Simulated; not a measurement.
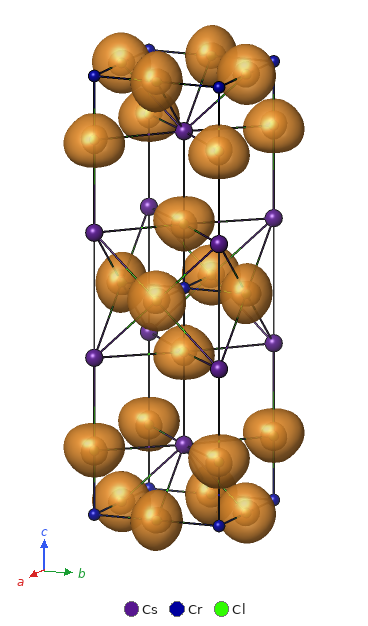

Cs₂CrCl₄. Isosurface of the ELF at 0.8 (orange), seen slightly off an axis. Only the valence region is drawn (cores and ρ < 0.01 e/Å³ removed). Sticks mark near contacts.

Space group I4/mmm; a cell that goes back to a database of computed crystals (as listed there, or changed since), not necessarily the ambient phase; spin-polarised.

Computed with an electronic-structure code, DFT PBE, scalar-relativistic, plane waves, PAW.

```xyz
14
Lattice="5.1078 0.0000 0.0000 0.0000 5.1078 0.0000 0.0000 0.0000 16.8204" Properties=species:S:1:pos:R:3 pbc="T T T"
Cs    0.0000    0.0000    6.0118
Cs    2.5539    2.5539   14.4220
Cs    2.5539    2.5539    2.3984
Cs    0.0000    0.0000   10.8086
Cr    0.0000    0.0000    0.0000
Cr    2.5539    2.5539    8.4102
Cl    2.5539    0.0000    0.0000
Cl    0.0000    2.5539    8.4102
Cl    0.0000    2.5539    0.0000
Cl    2.5539    0.0000    8.4102
Cl    2.5539    2.5539    5.9588
Cl    0.0000    0.0000   14.3690
Cl    0.0000    0.0000    2.4514
Cl    2.5539    2.5539   10.8616
```

**Describe the localisation domains.**

The ELF exceeds this value in eight regions wrapped around Cl (the valence shell of each), counted in one cell of 14 atoms. Regions shared between cells count once.

Values along some short contacts:
Cr–Cl (2.45 Å): the ELF peaks at about 0.85 in the valence shell of Cl, 0.8 Å from its nucleus, and is about 0.40 at the midpoint. Cs–Cl (3.50 Å): the ELF is about 0.05 at the midpoint (no shared electron pair shows on this line).

The PBE single point behind this (7 atoms in its input) needed 93 s of wall time on 2 threads of Arm Neoverse V1, with a peak memory of 1.4 GiB. The command was `dft run input.yaml --threads 2 --pin off --max-ram 5120MiB --backend cpu --events-out ev --progress --plain --runs-dir out`. The host was shared, so the time is rough. The program was a development build.
